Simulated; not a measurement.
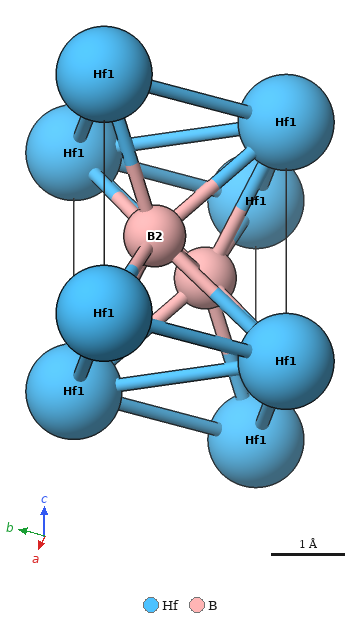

*The structure as given in the input (ball-and-stick view of the cell of the calculation, seen at an oblique angle; atoms are numbered from 1 in the order of the input). An atom can appear more than once, as a periodic image.*

Band-structure calculation, with input and output: HfB$_{2}$

HfB$_{2}$ (3 atoms in the cell), computed with DFT, PBEsol, all-electron LAPW, scalar-relativistic, no spin polarisation.

The structure derives from an entry of the Crystallography Open Database. Its volume is 1.04 times that of the source entry. It belongs to a series of runs on one base structure; here: volume scaled by 1.04. Figures and captions count atoms from 1; the log counts them from 0 in places.

**Input file**
```yaml
crystal:
  lattice:
    - [3.1813206298, 0.0, 0.0]
    - [-1.590660315, 2.755104483, 0.0]
    - [0.0, 0.0, 3.5257947253]
  atoms:
    - { symbol: Hf, position: [0.0, 0.0, 0.0] }
    - { symbol: B, position: [0.3333333333, 0.6666666667, 0.5] }
    - { symbol: B, position: [0.6666666667, 0.3333333333, 0.5] }
kpoints:
  mp_grid: { grid: [15, 15, 12] }
  band_path:
    path:
      - [0.0, 0.0, 0.0]
      - [0.5, 0.0, 0.0]
      - [0.3333333333, 0.3333333333, 0.0]
      - [0.0, 0.0, 0.0]
      - [0.0, 0.0, 0.5]
      - [0.5, 0.0, 0.5]
      - [0.3333333333, 0.3333333333, 0.5]
      - [0.0, 0.0, 0.5]
      - [0.5, 0.0, 0.5]
    npoints: 5
scf:
  occupations: { method: fermi_dirac, width: 0.03 }
hamiltonian:
  xc: pbesol
  pseudopotentials: { kind: all_electron, lapw: { basis_error: 0.001 } }
output:
  forces: true
  stress: true
  eigenvalues: true
```

Machine: 1 thread of Arm Neoverse V1, 24 GiB of memory available, shared host.

Command:
```bash
dft run input.yaml --threads 1 --pin off --max-ram 4096MiB --backend cpu --events-out ev --progress --plain --runs-dir out
```

**Output**
```
LAPW: plane waves up to 8.566 Å⁻¹, error target 1.0e-3 eV per atom; small_component_spin mean_spin; B in spheres of 0.918 Å, 5 of its electrons in bands, Dirac shells []; Hf in spheres of 1.412 Å, 42 of its electrons in bands, Dirac shells [] (how accurate: hamiltonian.pseudopotentials.lapw.basis_error, Limitations)
Engine: dft, aarch64-unknown-linux-gnu
Pseudopotentials: kind: all_electron
Pseudopotential: Hf, LAPW, valence charge 42, lapw/all_electron/scalar/gaussian/Hf, Koelling and Harmon's equation, gaussian nucleus
Pseudopotential: B, LAPW, valence charge 5, lapw/all_electron/scalar/gaussian/B, Koelling and Harmon's equation, gaussian nucleus
Functional definition: PBEsol
  exchange = pbesol_x
  correlation = pbesol_c
Crystal: 3 atoms, lattice volume = 30.903 Å³
Basis set: ecut = 279.5351608339123 eV, 339 PW (Γ), exchange–correlation at level 2
Bands: 32, of which v1, the nominal top of the filled ones, is band 26 counted from 1 (25 counted from 0)
Symmetry: 24 space group operations
Space group: P6/mmm (ITA 191), of the structure as read, at distance tolerance 3.1e-5 Å
k-points: 189 of 2700
Non-local potential: Hf, projectors of the file, none
Non-local potential: B, projectors of the file, none
Initial density: superposition of atomic densities (chi_scale 0.1, normalization cell, long waves kept (reshape's long-wave potential 0.00 eV rms))
Initial wavefunctions: plane waves of lowest kinetic energy (no species holds an atomic orbital)
Functional: x = pbesol(κ = 0.804, μ = 0.12345679012345678), c = pbesol(β = 0.046)
iter 1 solved again at ethr=5.85e-3 eV; its pass at ethr=1.00e-1 eV (dr2=3.04e0 eV) is discarded
SCF iter   1: F=—  HF=-411477.248854 eV  |F-HF|=—  |Δ(HF+E_count)|=         —  Δρ=7.13e-2  dr2=3.05e0  ethr=5.85e-3  ⟨swp⟩=2.0  Hψ=37476  notcnv=0
preconditioner: auto → Kerker (q_TF=auto, 2.975 Å⁻¹)  [metal: Δε(μ)=0.057 eV  Ē_g=17.408 eV  σ=0.030 eV  W_gap=0.40  n_scr=20 (ndim 8)  ℏωp=36.6 eV  f_vac=0.000  D(μ)=0.26/eV (n_scr^D=0)]
SCF iter   2: F=—  HF=-411476.276759 eV  |F-HF|=—  |Δ(HF+E_count)|=   9.72e-1  Δρ=3.64e-2  dr2=8.10e-1  ethr=5.85e-3  ⟨swp⟩=2.6  Hψ=17085  notcnv=0
preconditioner: auto → Resta (q_TF=auto, 2.975 Å⁻¹)  ε∞=4.9  [insulator: Δε(μ)=0.129 eV  Ē_g=18.554 eV  σ=0.030 eV  W_gap=0.62  n_scr=20 (ndim 8)  ℏωp=36.6 eV  f_vac=0.000  D(μ)=0.26/eV (n_scr^D=0)  ε∞_Penn≈4.9]
SCF iter   3: F=—  HF=-411476.089998 eV  |F-HF|=—  |Δ(HF+E_count)|=   1.87e-1  Δρ=1.68e-2  dr2=1.72e-1  ethr=1.56e-3  ⟨swp⟩=2.7  Hψ=17972  notcnv=0
SCF iter   4: F=—  HF=-411476.005326 eV  |F-HF|=—  |Δ(HF+E_count)|=         —  Δρ=7.50e-3  dr2=2.96e-2  ethr=3.31e-4  ⟨swp⟩=2.2  Hψ=18363  notcnv=0  defer=1
the basis was enlarged: its passes take 236.1 KiB over the memory plan, 1 of 1 planned eigensolver slots
SCF iter   5: F=—  HF=-411475.998330 eV  |F-HF|=—  |Δ(HF+E_count)|=   7.00e-3  Δρ=2.59e-3  dr2=3.34e-3  ethr=5.69e-5  ⟨swp⟩=2.0  Hψ=18011  notcnv=0
iter 6 solved again at ethr=5.25e-7 eV; its pass at ethr=6.43e-6 eV (dr2=2.73e-4 eV) is discarded
SCF iter   6: F=—  HF=-411475.997754 eV  |F-HF|=—  |Δ(HF+E_count)|=   5.76e-4  Δρ=7.38e-4  dr2=2.73e-4  ethr=5.25e-7  ⟨swp⟩=2.0  Hψ=29501  notcnv=0
SCF iter   7: F=—  HF=-411475.997736 eV  |F-HF|=—  |Δ(HF+E_count)|=   1.80e-5  Δρ=9.42e-5  dr2=2.95e-6  ethr=5.25e-7  ⟨swp⟩=2.0  Hψ=17212  notcnv=0
SCF iter   8: F=—  HF=-411475.997735 eV  |F-HF|=—  |Δ(HF+E_count)|=   8.96e-7  Δρ=1.96e-5  dr2=1.21e-7  ethr=5.67e-9  ⟨swp⟩=3.0  Hψ=17833  notcnv=0
SCF iter   9: F=-411475.997735 eV  HF=-411475.997735 eV  |F-HF|=1.11e-9  |Δ(HF+E_count)|=   8.67e-9  Δρ=4.67e-6  dr2=6.95e-9  ethr=2.33e-10  ⟨swp⟩=2.0  Hψ=17206  notcnv=0
SCF 1 converged in 9 iterations: F = -411475.997735 eV  dr2 = 6.95e-9
```

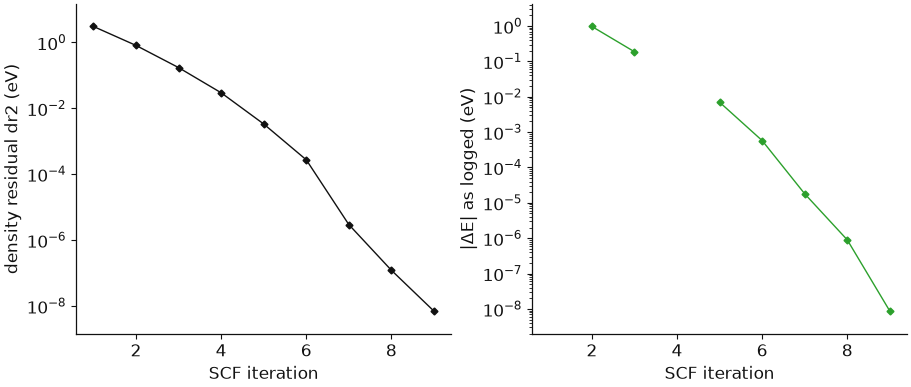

*Convergence of the self-consistent field: density residual dr2 and size of the energy change against the SCF iteration.*

The residual falls at every step.

```
NSCF: frozen V_eff on 41 k-points
SCF converged after 9 iterations
Free energy (F): -411475.997735 eV
Harris-Foulkes:  -411475.997735 eV  (|F-HF|=1.11e-9)
Internal energy: -411475.997004 eV  (E = F + TS)
E sigma→0 (E₀):  -411475.997370 eV
Entropy (-TS):   -0.000731 eV (-0.244 meV/atom)
Fermi energy:    19.991550 eV
--- Per-component energies (eV) ---
  E_band       = -4430.463550
  E_kinetic    = 457635.791507
  E_xc         = -8507.587920
  E_electrostatic = -860604.200592  (all electrons and nuclei)
  E_smearing   = -0.000731  (= −TS)
  E_closure    = 0.000000  (closes the sum)
  E_atoms      = -411450.748255  (free atoms, spherical and without spin; not in F)
  Σ components = -411475.997735   (vs F -411475.997735, Δ=0.00e0)
  Basis errors (estimates in eV, not in F): energy 4.3e-4 per atom: plane waves 3.9e-4 (2.1e-4 summed), levels above the bands 1.7e-73, relativity 1.9e-8, radial functions 4.3e-5, core shells 4.2e-8; eigenvalues (radial functions only) 3.3e-6; not estimated: angular momenta, meshes, grids; target (lapw.basis_error) 1.0e-3; muffin-tin radii B 0.918 Å, Hf 1.412 Å
--- Forces (eV/Å), atoms counted from 1 ---
  atom   1  Hf    -0.00000000    -0.00000000    -0.00000000
  atom   2  B     -0.00000000    -0.00000000     0.00000000
  atom   3  B      0.00000000     0.00000000    -0.00000000
  max |Σ_I F_I| component: 9.25e-18 eV/Å
--- Stress (GPa, compression-positive) ---
      -13.189896      -0.000000      -0.000000
       -0.000000     -13.189896       0.000000
       -0.000000       0.000000     -13.226812
  P = ⅓ Tr σ = -13.2022 GPa (-132.022 kbar)
--- Band table (eV; the first three rows and the last of 189) ---
  k-point 0: bands = ["-353.1029", "-353.0752", "-353.0752", "-181.1773", "-181.1726", "-181.1726", "-181.1492", "-181.1492", "-152.6166", "-152.6074", "-41.9082", "-10.7519", "-10.3089", "-10.3089", "6.4706", "8.0998", "8.1205", "8.1280", "8.1280", "8.1319", "8.1319", "8.2177", "17.0146", "17.1427", "17.1427", "17.2442", "23.7456", "23.7456", "24.3919", "24.3919", "24.7719", "24.8158"]
  k-point 1: bands = ["-353.1029", "-353.0752", "-353.0752", "-181.1773", "-181.1726", "-181.1726", "-181.1492", "-181.1492", "-152.6166", "-152.6074", "-41.9078", "-10.7681", "-10.3077", "-10.3077", "6.5746", "8.0988", "8.1205", "8.1292", "8.1292", "8.1307", "8.1307", "8.2177", "16.0709", "17.2120", "17.2120", "18.1450", "22.9871", "22.9871", "24.1658", "24.1658", "24.7842", "25.7384"]
  k-point 2: bands = ["-353.1029", "-353.0752", "-353.0752", "-181.1773", "-181.1726", "-181.1726", "-181.1492", "-181.1492", "-152.6166", "-152.6074", "-41.9067", "-10.8121", "-10.3045", "-10.3045", "6.8761", "8.0967", "8.1205", "8.1273", "8.1273", "8.1326", "8.1326", "8.2177", "14.9914", "17.4166", "17.4166", "19.1211", "22.0403", "22.0403", "23.5690", "23.5690", "24.8192", "27.1677"]
  k-point 188: bands = ["-353.1029", "-353.0752", "-353.0752", "-181.1773", "-181.1726", "-181.1726", "-181.1492", "-181.1492", "-152.6120", "-152.6120", "-41.8566", "-10.8195", "-10.7432", "-10.7432", "8.1153", "8.1153", "8.1226", "8.1245", "8.1245", "8.1454", "8.1945", "11.0577", "11.0577", "14.5425", "16.8279", "16.8279", "24.0712", "25.0650", "26.4920", "26.4920", "26.9645", "26.9645"]
```

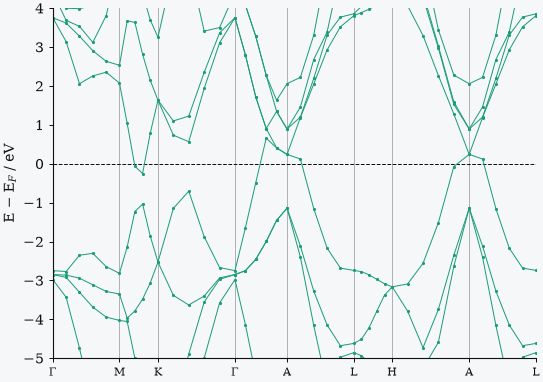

*Band structure along Γ–M–K–Γ–A–L–H–A–L, with energies from the Fermi level.*

Bands cross the Fermi level: a metal at this level of theory.

**Summary**

```tsv
quantity	value
outcome	converged
space group (tolerance 0.01 Å)	P6/mmm (191)
electrons in bands	52
free energy	−411475.9977 eV
Fermi energy	19.992 eV
pressure	−13.20 GPa
electronic character	metal
largest force (length of the vector)	under 0.001 eV/Å
wall time	52 s
peak memory	0.67 GiB
```

Spin–orbit coupling is left out, which matters for Hf. The cell is under a tension of 13.2 GPa at this level, so it is not at its volume of zero pressure.
